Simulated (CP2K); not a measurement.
**Run report: WS$_{2}$, single-point calculation**

- system: WS$_{2}$ (R3m, 3 atoms in the cell)
- method: with the settings of its input (CP2K 2026.2)

The structure derives from an entry of the Crystallography Open Database. The geometry comes from this level: r2scan-rvv10. It belongs to a series of runs on one base structure; here: REL_CUTOFF = 80.

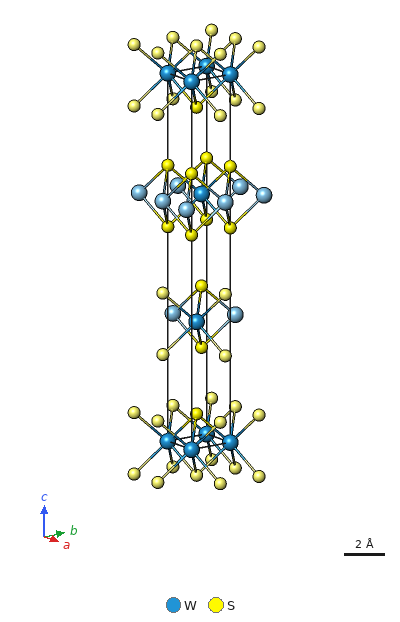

The structure (ball-and-stick view of the cell 3 times as large as that of the calculation, set on its symmetry axes, seen slightly off an axis; neighbours outside the cell are drawn fainter).

**Input file**
```
&GLOBAL
 PROJECT run
 RUN_TYPE ENERGY_FORCE
 PRINT_LEVEL LOW
&END GLOBAL
&FORCE_EVAL
 METHOD QS
 STRESS_TENSOR ANALYTICAL
 &DFT
  BASIS_SET_FILE_NAME BASIS_MOLOPT
  POTENTIAL_FILE_NAME GTH_POTENTIALS
  &QS
   EXTRAPOLATION USE_GUESS
  &END QS
  &MGRID
   CUTOFF 350
   REL_CUTOFF 80
  &END MGRID
  &XC
   &XC_FUNCTIONAL PBE
   &END XC_FUNCTIONAL
  &END XC
  &KPOINTS
   SCHEME MONKHORST-PACK 5 5 5
   SYMMETRY F
   FULL_GRID F
  &END KPOINTS
  &SCF
   ADDED_MOS 9
   EPS_SCF 1e-6
   MAX_SCF 80
   &DIAGONALIZATION
   &END DIAGONALIZATION
   &MIXING
    METHOD BROYDEN_MIXING
    ALPHA 0.3
   &END MIXING
   &SMEAR
    METHOD FERMI_DIRAC
    ELECTRONIC_TEMPERATURE [K] 232
   &END SMEAR
   &PRINT
    &ITERATION_INFO
    &END ITERATION_INFO
   &END PRINT
  &END SCF
  &PRINT
   &BAND_STRUCTURE
    FILE_NAME bands.bs
    ADDED_MOS 6
    &KPOINT_SET
     UNITS B_VECTOR
     SPECIAL_POINT 0.00000000 0.00000000 0.00000000
     NPOINTS 0
    &END KPOINT_SET
    &KPOINT_SET
     UNITS B_VECTOR
     SPECIAL_POINT -0.50000000 -0.50000000 -0.50000000
     NPOINTS 0
    &END KPOINT_SET
    &KPOINT_SET
     UNITS B_VECTOR
     SPECIAL_POINT -0.50000000 -0.18103194 -0.81896806
     NPOINTS 0
    &END KPOINT_SET
    &KPOINT_SET
     UNITS B_VECTOR
     SPECIAL_POINT -0.18103194 0.18103194 -0.50000000
     NPOINTS 0
    &END KPOINT_SET
    &KPOINT_SET
     UNITS B_VECTOR
     SPECIAL_POINT 0.00000000 0.00000000 -0.50000000
     NPOINTS 0
    &END KPOINT_SET
    &KPOINT_SET
     UNITS B_VECTOR
     SPECIAL_POINT 0.00000000 0.34051597 -0.34051597
     NPOINTS 0
    &END KPOINT_SET
    &KPOINT_SET
     UNITS B_VECTOR
     SPECIAL_POINT -0.34051597 0.00000000 -0.65948403
     NPOINTS 0
    &END KPOINT_SET
    &KPOINT_SET
     UNITS B_VECTOR
     SPECIAL_POINT -0.50000000 0.00000000 -0.50000000
     NPOINTS 0
    &END KPOINT_SET
    &KPOINT_SET
     UNITS B_VECTOR
     SPECIAL_POINT 0.00000000 0.17447900 -0.17708300
     NPOINTS 0
    &END KPOINT_SET
    &KPOINT_SET
     UNITS B_VECTOR
     SPECIAL_POINT -0.16292875 0.16292875 -0.50000000
     NPOINTS 0
    &END KPOINT_SET
   &END BAND_STRUCTURE
  &END PRINT
 &END DFT
 &SUBSYS
  &CELL
   A 6.50073000 0.00000000 0.00000000
   B 5.72695946 3.07594307 0.00000000
   C 5.72695946 1.44064840 2.71771190
  &END CELL
  &COORD
   SCALED
   W 0.00066622 0.00066622 0.00066622
   S 0.25055796 0.25055796 0.25055796
   S 0.41747582 0.41747582 0.41747582
  &END COORD
  &KIND W
   BASIS_SET DZVP-MOLOPT-SR-GTH
   POTENTIAL GTH-PBE
  &END KIND
  &KIND S
   BASIS_SET DZVP-MOLOPT-SR-GTH
   POTENTIAL GTH-PBE
  &END KIND
 &END SUBSYS
 &PRINT
  &STRESS_TENSOR
  &END STRESS_TENSOR
  &FORCES
  &END FORCES
 &END PRINT
&END FORCE_EVAL
```

Machine: 2 threads of Arm Neoverse V1, 24 GiB of memory available, shared host.

Launch command:
```bash
cp2k.psmp -i run.inp
```

**The program's output**
```
7nqp89

 CP2K| version string:                                       CP2K version 2026.2
 CP2K|            -lib tblite libvori libbqb
 CP2K| Input file name                                                   run.inp

 GLOBAL| Force Environment number                                              1
 GLOBAL| Cholesky decomposition library                                ScaLAPACK
 GLOBAL| Direct generalized diagonalization requested                          F
 GLOBAL| Matrix multiplication library                                 ScaLAPACK

 GENERATE|  Preliminary Number of Bonds generated:                             0
 GENERATE|  Achieved consistency in connectivity generation.

 *******************************************************************************
 *******************************************************************************
 **                                                                           **
 **     #####                         ##              ##                      **
 **    ##   ##            ##          ##              ##                      **
 **   ##     ##                       ##            ######                    **
 **   ##     ##  ##   ##  ##   #####  ##  ##   ####   ##    #####    #####    **
 **   ##     ##  ##   ##  ##  ##      ## ##   ##      ##   ##   ##  ##   ##   **
 **   ##  ## ##  ##   ##  ##  ##      ####     ###    ##   ######   ######    **
 **    ##  ###   ##   ##  ##  ##      ## ##      ##   ##   ##       ##        **
 **     #######   #####   ##   #####  ##  ##  ####    ##    #####   ##        **
 **           ##                                                    ##        **
 **                                                                           **
 **                                                ... make the atoms dance   **
 **                                                                           **
 **                      J. Chem. Phys. 152, 194103 (2020)                    **
 **                                                                           **
 *******************************************************************************

 TOTAL NUMBERS AND MAXIMUM NUMBERS

  Total number of            - Atomic kinds:                                   2
                             - Atoms:                                          3
                             - Shell sets:                                     3
                             - Shells:                                        18
                             - Primitive Cartesian functions:                 14
                             - Cartesian basis functions:                     59
                             - Spherical basis functions:                     52

  Maximum angular momentum of- Orbital basis functions:                        3
                             - Local part of the GTH pseudopotential:          2
                             - Non-local part of the GTH pseudopotential:      4

 SCF PARAMETERS         Density guess:                                    ATOMIC
                        --------------------------------------------------------
                        max_scf:                                              80
                        max_scf_history:                                       0
                        max_diis:                                              4
                        --------------------------------------------------------
                        eps_scf:                                        1.00E-06
                        eps_scf_history:                                0.00E+00
                        eps_diis:                                       1.00E-01
                        eps_eigval:                                     1.00E-05
                        --------------------------------------------------------
                        level_shift [a.u.]:                             0.000000
                        added MOs                                         9    0
                        --------------------------------------------------------
                        Mixing method:                            BROYDEN_MIXING
                                                charge density mixing in g-space
                        --------------------------------------------------------
                        Smear method:                                FERMI_DIRAC
                        Electronic temperature [K]:                        232.0
                        Electronic temperature [a.u.]:                  7.35E-04
                        Accuracy threshold:                             1.00E-10
                        --------------------------------------------------------
                        No outer SCF

 Extrapolation method: initial_guess

 Number of electrons:                                                         26
 Number of occupied orbitals:                                                 13
 Number of molecular orbitals:                                                22

 Number of orbital functions:                                                 52
 Number of independent orbital functions:                                     52

 SCF WAVEFUNCTION OPTIMIZATION

  ------------------------------------------------------------------------------
     1 NoMix/Diag. 0.30E+00    1.5     1.38281869       -89.2581215539 -8.93E+01
     2 Broy./Diag. 0.30E+00    2.6     0.07263557       -89.1317723385  1.26E-01
     3 Broy./Diag. 0.30E+00    2.6     0.01336013       -88.8296331465  3.02E-01
     4 Broy./Diag. 0.30E+00    2.6     0.01521793       -88.7767446900  5.29E-02
     5 Broy./Diag. 0.30E+00    2.6     0.00205390       -88.7607181029  1.60E-02
     6 Broy./Diag. 0.30E+00    2.6     0.00012773       -88.7610446784 -3.27E-04
     7 Broy./Diag. 0.30E+00    2.6     0.00020981       -88.7620842257 -1.04E-03
     8 Broy./Diag. 0.30E+00    2.6     0.00001374       -88.7627734086 -6.89E-04
     9 Broy./Diag. 0.30E+00    2.6     0.00001873       -88.7627855976 -1.22E-05
    10 Broy./Diag. 0.30E+00    2.6     0.00000341       -88.7627659723  1.96E-05
    11 Broy./Diag. 0.30E+00    2.6     0.00000461       -88.7627465976  1.94E-05
    12 Broy./Diag. 0.30E+00    2.6     0.00000077       -88.7627498024 -3.20E-06

  *** SCF run converged in    12 steps ***

  Electronic density on regular grids:        -25.9999999999        0.0000000001
  Core density on regular grids:               25.9999999974       -0.0000000026
  Total charge density on r-space grids:       -0.0000000026
  Total charge density g-space grids:          -0.0000000026

  Overlap energy of the core charge distribution:               0.00000000328861
  Self energy of the core charge distribution:               -150.74906861990314
  Core Hamiltonian energy:                                     33.08063572575419
  Hartree energy:                                              41.19832163345624
  Exchange-correlation energy:                                -12.29263854500113
  Electronic entropic energy:                                  -0.00000000000005
  Fermi energy:                                                 0.33122773857572

  Total energy:                                               -88.76274980240527
  Total energy (extrapolated to T->0):                        -88.76274980240524

 KPOINTS| Band Structure Calculation
 KPOINTS| Number of k-point sets                                              10
 KPOINTS| Number of added MOs/bands                                            6
 KPOINTS| Number of k-points in set    1                                       1
 KPOINTS| In units of b-vector [2pi/Bohr]
 KPOINTS| Special point     1 not specifi     0.000000     0.000000     0.000000
 KPOINTS| Time for k-point line                                            0.004
 KPOINTS| Number of k-points in set    2                                       1
 KPOINTS| In units of b-vector [2pi/Bohr]
 KPOINTS| Special point     1 not specifi    -0.500000    -0.500000    -0.500000
 KPOINTS| Time for k-point line                                            0.004
 KPOINTS| Number of k-points in set    3                                       1
 KPOINTS| In units of b-vector [2pi/Bohr]
 KPOINTS| Special point     1 not specifi    -0.500000    -0.181032    -0.818968
 KPOINTS| Time for k-point line                                            0.004
 KPOINTS| Number of k-points in set    4                                       1
 KPOINTS| In units of b-vector [2pi/Bohr]
 KPOINTS| Special point     1 not specifi    -0.181032     0.181032    -0.500000
 KPOINTS| Time for k-point line                                            0.004
 KPOINTS| Number of k-points in set    5                                       1
 KPOINTS| In units of b-vector [2pi/Bohr]
 KPOINTS| Special point     1 not specifi     0.000000     0.000000    -0.500000
 KPOINTS| Time for k-point line                                            0.004
 KPOINTS| Number of k-points in set    6                                       1
 KPOINTS| In units of b-vector [2pi/Bohr]
 KPOINTS| Special point     1 not specifi     0.000000     0.340516    -0.340516
 KPOINTS| Time for k-point line                                            0.004
 KPOINTS| Number of k-points in set    7                                       1
 KPOINTS| In units of b-vector [2pi/Bohr]
 KPOINTS| Special point     1 not specifi    -0.340516     0.000000    -0.659484
 KPOINTS| Time for k-point line                                            0.004
 KPOINTS| Number of k-points in set    8                                       1
 KPOINTS| In units of b-vector [2pi/Bohr]
 KPOINTS| Special point     1 not specifi    -0.500000     0.000000    -0.500000
 KPOINTS| Time for k-point line                                            0.004
 KPOINTS| Number of k-points in set    9                                       1
 KPOINTS| In units of b-vector [2pi/Bohr]
 KPOINTS| Special point     1 not specifi     0.000000     0.174479    -0.177083
 KPOINTS| Time for k-point line                                            0.004
 KPOINTS| Number of k-points in set   10                                       1
 KPOINTS| In units of b-vector [2pi/Bohr]
 KPOINTS| Special point     1 not specifi    -0.162929     0.162929    -0.500000
 KPOINTS| Time for k-point line                                            0.004

 ENERGY| Total FORCE_EVAL ( QS ) energy [hartree]            -88.762752661337842

 FORCES| Atomic forces [hartree/bohr]
 FORCES|   Atom     x               y               z               |f|
 FORCES|      1 -5.47156420E-05 -1.35920724E-05 -8.25595354E-06   5.69798796E-05
 FORCES|      2 -1.97125568E-03 -4.95770797E-04 -2.98091502E-04   2.05438462E-03
 FORCES|      3  2.06469005E-03  5.19102781E-04  3.12208131E-04   2.15171713E-03
 FORCES| Sum     3.87187314E-05  9.73991193E-06  5.86067495E-06
 FORCES| Total atomic force                                       4.03528631E-05

 STRESS| Analytical stress tensor [bar]
 STRESS|                        x                   y                   z
 STRESS|      x        2.75297638869E+04   2.31510694690E+03   1.39242624592E+03
 STRESS|      y        2.31510694690E+03   1.89043855802E+04   3.50721062732E+02
 STRESS|      z        1.39242624592E+03   3.50721062732E+02   1.85309052230E+04
 STRESS| 1/3 Trace                                             2.16550182300E+04
 STRESS| Determinant                                           9.50700125143E+12

 STRESS| Eigenvectors and eigenvalues of the analytical stress tensor [bar]
 STRESS|                        1                   2                   3
 STRESS| Eigenvalues   1.83201664245E+04   1.83224443167E+04   2.83224439488E+04
 STRESS|      x          -0.070230638357     -0.272643619051      0.959548390873
 STRESS|      y          -0.293946656458      0.924868397460      0.241275383196
 STRESS|      z           0.953238176215      0.265111117025      0.145096778174
```

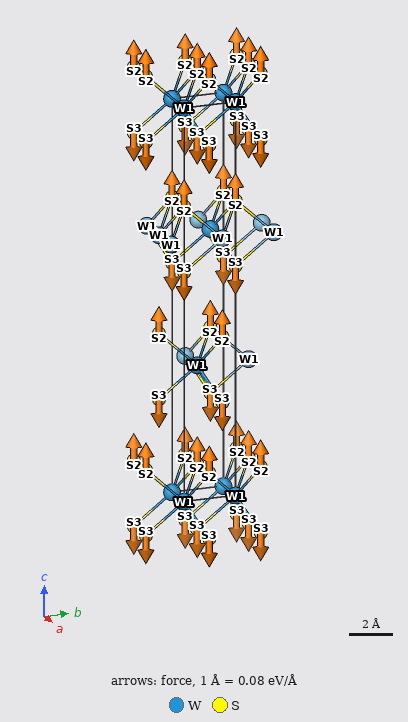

Forces on the atoms as orange arrows (ball-and-stick view of the cell 3 times as large as that of the calculation, set on its symmetry axes, seen slightly off an axis; neighbours outside the cell are drawn fainter; atoms are numbered from 1 in the order of the input); the smallest are left out. The largest act on S2, S3 (0.11 eV/Å). The geometry is not a stationary point of this energy.

**Summary**

```json
{"quantity": "outcome", "value": "converged"}
{"quantity": "space group (tolerance 0.01 Å)", "value": "R3m (160)"}
{"quantity": "electrons treated", "value": "26"}
{"quantity": "free energy", "value": "−2415.3575 eV"}
{"quantity": "band gap", "value": "1.11 eV"}
{"quantity": "pressure", "value": "2.17 GPa"}
{"quantity": "largest force (length of the vector)", "value": "0.111 eV/Å"}
{"quantity": "wall time", "value": "36 s (CPU time 68 s)"}
{"quantity": "peak memory", "value": "0.43 GiB"}
```

**Remarks**

Settings noted for this run: REL_CUTOFF = 80. Spin–orbit coupling is left out, which matters for W.
